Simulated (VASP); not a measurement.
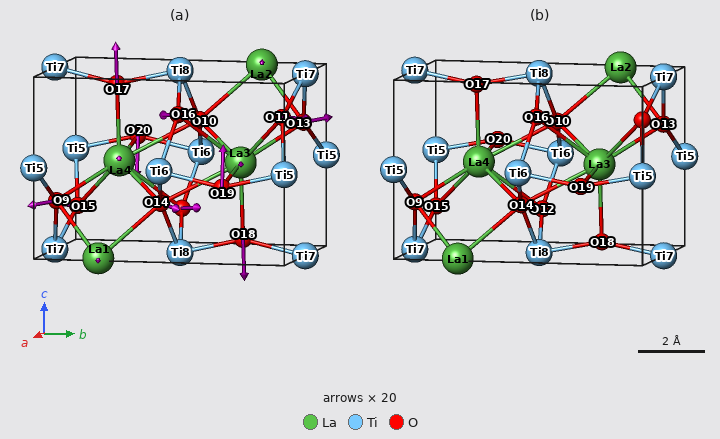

The structure of a crystal of LaTiO3 (set up in Pnma) before (left) and after (right) a relaxation, at one scale. The purple arrows give the displacements (the part carried along by the change of the cell is left out), magnified 20 times.

The picture is a ball-and-stick view of the cell of the calculation, seen slightly off an axis.

The run lets cell and atoms move.

All numbers below come from Kohn-Sham DFT of a periodic cell, PBE with D3(BJ), VASP PAW PBE potentials, recommended in VASP 6.6.1.

Input
```
PREC = Accurate ; ENCUT = 600
EDIFF = 1E-6 ; ISMEAR = 1
SIGMA = 0.1 ; LREAL = False
LASPH = True ; NELM = 80
ALGO = Normal ; ISIF = 3
LWAVE = False ; LCHARG = False
GGA = PE ; IVDW = 12
IBRION = 2 ; NSW = 90
EDIFFG = -0.01 ; KPAR = 8
```

Launched with:
```bash
cat potpaw_PBE.64/La/POTCAR potpaw_PBE.64/Ti_sv/POTCAR potpaw_PBE.64/O/POTCAR > POTCAR
mpirun -np 8 vasp_std > vasp.out
```

> What changed between the two?

The run was cut off at its time limit before it had confirmed the relaxation, so the last structure need not be the relaxed one. After 7 geometry steps the energy has fallen by 0.175 eV per cell of the calculation. The largest force component goes from 0.26 to 0.03 eV/Å. The pressure goes from −3.84 to −0.54 GPa. The largest moves relative to the cell, 0.067 Å, are those of O17, O18, O19 and O20. O20 goes roughly along −c. By element the largest moves are O 0.067 Å, La 0.009 Å. Ti stays in place. Cell: a 5.616 → 5.632 Å (+0.3 %), b 7.915 → 7.863 Å (−0.6 %), c 5.634 → 5.538 Å (−1.7 %). Volume −2.1 %. Some distances before and after: La1–O20 3.234 → 3.123 Å, La1–Ti5 3.491 → 3.436 Å, La1–O11 2.765 → 2.724 Å, La1–Ti5 (another image) 3.413 → 3.374 Å. Bond angles that change, for instance: Ti7–O18–Ti8 154.2° → 158.1°, La2–O18–La2 159.7° → 163.0°, Ti5–O13–Ti7 153.3° → 156.0°. The space group stays Pnma (No. 62). It ran on 8 threads of Intel(R) Xeon(R) 6975P-C (Granite Rapids) (shared host).

The PBE+D3(BJ) cell relaxation behind this (20 atoms in its input) was stopped at its time limit after 51 min of wall time on 8 MPI ranks of Intel Xeon 6975P-C (Granite Rapids). The machine was shared with other jobs, which can slow a run.
